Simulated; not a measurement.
# Run report: SiO2, single-point calculation

SiO2 (P1, 6 atoms in the cell), computed with DFT, PBE, plane waves, PAW.

The structure derives from an entry of the Crystallography Open Database. The run did not end well. Figures and captions count atoms from 1; the log counts them from 0 in places.

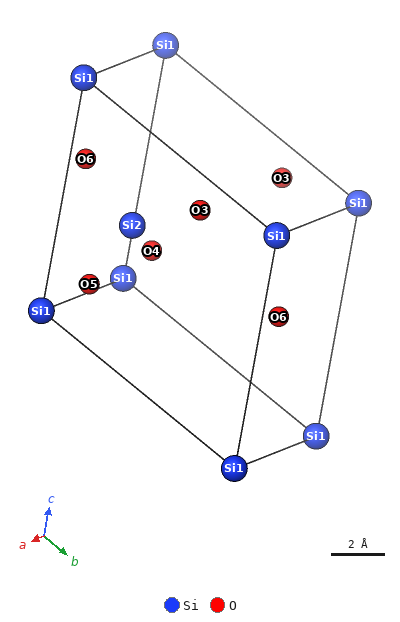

**Figure 1.** The structure as given in the input (ball-and-stick view of the cell of the calculation, seen slightly off an axis; atoms are numbered from 1 in the order of the input). An atom can appear more than once, as a periodic image.

What the run reported:

| quantity | value |
| --- | --- |
| outcome | stopped at the time limit |
| space group (tolerance 0.01 Å) | P1 (1) |
| hardware | 2 threads of Arm Neoverse V2, 24 GiB of memory available, shared host |
| wall time | 46 s (CPU time 92 s) |
| peak memory | 1.6 GiB |

Diagnosis:

The input was spoiled on purpose: a lattice typed in bohr (`crystal.lattice`). Numbers in bohr are read as ångström, so the cell is 1.89 times too large and the atoms hardly bond. The run was cut off by its time limit, so the output is incomplete.

Input file:
```yaml
crystal:
  lattice:
    - [-4.74957951, 4.74957951, 6.97193784]
    - [4.74957951, -4.74957951, 6.97193784]
    - [4.74957951, 4.74957951, -6.97193784]
  atoms:
    - { symbol: Si, position: [0.0015233523, -0.0020016691, -0.0004783168] }
    - { symbol: Si, position: [0.7510270285, 0.2522961912, 0.5033232197] }
    - { symbol: O, position: [0.9807421007, 0.6249321244, 0.8524894318] }
    - { symbol: O, position: [0.3744122391, 0.2322022078, 0.3290360857] }
    - { symbol: O, position: [0.7935347869, 0.121747331, 0.1684669114] }
    - { symbol: O, position: [0.846833878, 0.0206013262, 0.6450135653] }
basis:
  ecutwfc: 420
kpoints:
  mp_grid: { grid: [6, 6, 6] }
hamiltonian:
  xc: pbe
scf:
  occupations: { method: gaussian, width: 0.05 }
  max_iter: 75
output:
  forces: true
  eigenvalues: true
  stress: true
```

Run as:
```bash
dft run input.yaml --threads 2 --pin off --max-ram 5120MiB --backend cpu --events-out ev --progress --plain --runs-dir out
```

The program's output:
```
Engine: dft, aarch64-unknown-linux-gnu
Pseudopotentials: kind: paw
Pseudopotential: Si, paw, valence charge 4, recommended cutoff 420 eV (normal), Si.paw
Pseudopotential: O, paw, valence charge 6, recommended cutoff 420 eV (normal), O.paw
Functional definition: PBE
  parameter kappa = 0.804
  parameter beta = 0.06672455060314922
  exchange = pbe_x(kappa = kappa, mu = beta*pi^2/3)
  correlation = pbe_c(beta = beta)
Crystal: 6 atoms, lattice volume = 629.106 Å³
Basis set: ecut = 420 eV, 12343 PW (Γ), exchange–correlation on 144×144×144 points (8 copies of the dense FFT grid, shifted against one another)
Bands: 22, of which v1, the nominal top of the filled ones, is band 16 counted from 1 (15 counted from 0)
Symmetry: 1 space group operations
Space group: P1 (ITA 1), of the structure as read, at distance tolerance 8.6e-5 Å
k-points: 112 of 216 (time reversal used)
Non-local potential: Si, projectors of the file, l = 0: 2, l = 1: 2, l = 2: 2
Non-local potential: O, projectors of the file, l = 0: 2, l = 1: 2, l = 2: 1
PAW form: soft (Blöchl's): semilocal exchange-correlation on the pseudo side does not see the compensation charge
PAW one-centre angular grid: Si, 110 points (default); XC on 64 Gauss nodes
PAW one-centre angular grid: O, 110 points (default); XC on 64 Gauss nodes
Initial density: superposition of atomic densities (neutral atoms: chi_scale 0, normalization atom), corrected by the library's trained network
Initial wavefunctions: pseudopotential atomic-orbital guess
Functional: x = pbe(κ = 0.804, μ = 0.2195149727645171), c = pbe(β = 0.06672455060314922)
SCF iter   1: F=—  HF=-3514.324748 eV  |F-HF|=—  |Δ(HF+E_count)|=         —  Δρ=1.60e-2  dr2=1.26e0  ethr=1.77e-3  ⟨swp⟩=8.4  Hψ=13379  notcnv=0
preconditioner: auto → LDOS  [metal: Δε(μ)=0.000 eV  Ē_g=2.356 eV  σ=0.050 eV  W_gap=0.00  n_scr=58 (ndim 8)  ℏωp=7.3 eV  f_vac=0.628  D(μ)=103.21/eV (n_scr^D=1736)  β→1.0]
SCF iter   2: F=—  HF=-3514.624958 eV  |F-HF|=—  |Δ(HF+E_count)|=   3.00e-1  Δρ=4.04e-2  dr2=3.07e0  ethr=1.77e-3  ⟨swp⟩=3.0  Hψ=5691  notcnv=0  recentre
SCF iter   3: F=—  HF=-3514.315627 eV  |F-HF|=—  |Δ(HF+E_count)|=   3.09e-1  Δρ=2.28e-2  dr2=4.29e0  ethr=1.77e-3  ⟨swp⟩=3.0  Hψ=4673  notcnv=0
SCF iter   4: F=—  HF=-3514.282121 eV  |F-HF|=—  |Δ(HF+E_count)|=   3.35e-2  Δρ=7.28e-3  dr2=4.25e-1  ethr=1.77e-3  ⟨swp⟩=1.0  Hψ=2464  notcnv=0
SCF iter   5: F=—  HF=-3514.285304 eV  |F-HF|=—  |Δ(HF+E_count)|=   3.18e-3  Δρ=5.43e-3  dr2=1.12e-1  ethr=1.33e-3  ⟨swp⟩=1.0  Hψ=2584  notcnv=0
SCF iter   6: F=—  HF=-3514.286356 eV  |F-HF|=—  |Δ(HF+E_count)|=   1.05e-3  Δρ=3.79e-3  dr2=6.70e-2  ethr=3.49e-4  ⟨swp⟩=1.0  Hψ=2888  notcnv=0
SCF iter   7: F=—  HF=-3514.289871 eV  |F-HF|=—  |Δ(HF+E_count)|=   3.52e-3  Δρ=4.09e-3  dr2=5.03e-2  ethr=2.09e-4  ⟨swp⟩=1.0  Hψ=2672  notcnv=0
SCF iter   8: F=—  HF=-3514.289818 eV  |F-HF|=—  |Δ(HF+E_count)|=   5.33e-5  Δρ=1.62e-3  dr2=1.01e-2  ethr=1.57e-4  ⟨swp⟩=1.0  Hψ=2576  notcnv=0
SCF iter   9: F=—  HF=-3514.291946 eV  |F-HF|=—  |Δ(HF+E_count)|=   2.13e-3  Δρ=2.78e-3  dr2=2.01e-2  ethr=3.16e-5  ⟨swp⟩=1.0  Hψ=2488  notcnv=0
```

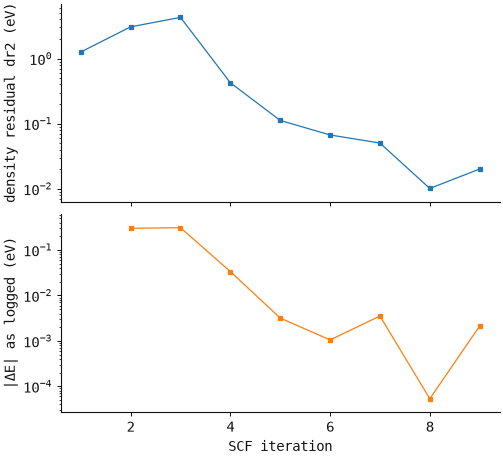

**Figure 2.** Convergence of the self-consistent field: density residual dr2 and size of the energy change against the SCF iteration. The run ended after 9 iterations.
